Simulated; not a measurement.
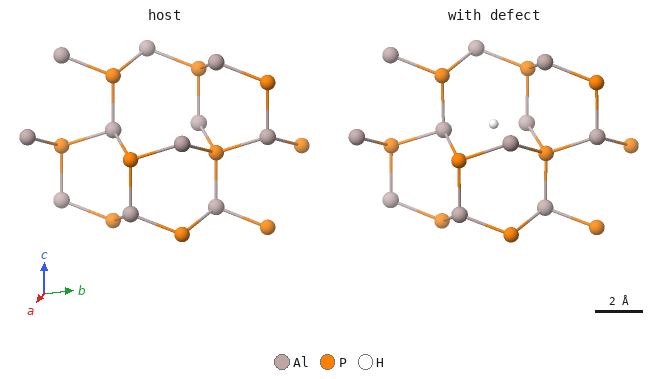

Left: perfect AlP. Right: the same region with one point defect, after relaxing the atoms in a supercell of 48 sites. A ball-and-stick model of the atoms within 6.0 Å of one point, in a slice 4.2 Å thick across the line of sight, seen slightly off an axis.

These are results of DFT PBE, scalar-relativistic, plane waves, PAW, not measurements. Set-up: plane-wave cutoff 420 eV; k-point mesh 2 × 2 × 2; occupations gaussian; smearing width 0.01 eV; mesh shifted by (0.5, 0.5, 0.5); collinear spin. The cell is small and the k-mesh coarse, so the numbers are rough. The axes drawn are those of the host's conventional cell.

Which defect is it?

Answer. An extra hydrogen atom is put between the host's atoms (an interstitial).

The charge state of the cell is 0.

How does the lattice respond?

Answer. The H atom starts with 3 P at 2.27 Å, 3 Al at 2.29 Å around its place and ends with 3 Al at 2.21 Å, 3 P at 2.58 Å. Of the host's atoms, an aluminium atom moves furthest from its site, by 0.07 Å. The H atom itself moves 0.82 Å from where it was put. The cell's net moment is 1.00 μB. Relaxing the atoms from the host's sites lowers the energy by 0.20 eV. At a tolerance of 0.02 Å the relaxed supercell has space group R3.

Wall time of the runs, where recorded: PBE single point (48 atoms), 4.6 s on 4 threads of Intel Xeon 6975P-C (Granite Rapids); PBE relaxation (49 atoms), 4.3 min on 4 threads of Arm Neoverse V1. The times give a sense of scale, and aren't a controlled comparison. The machines were shared, so the times are rough. The program was a development build.
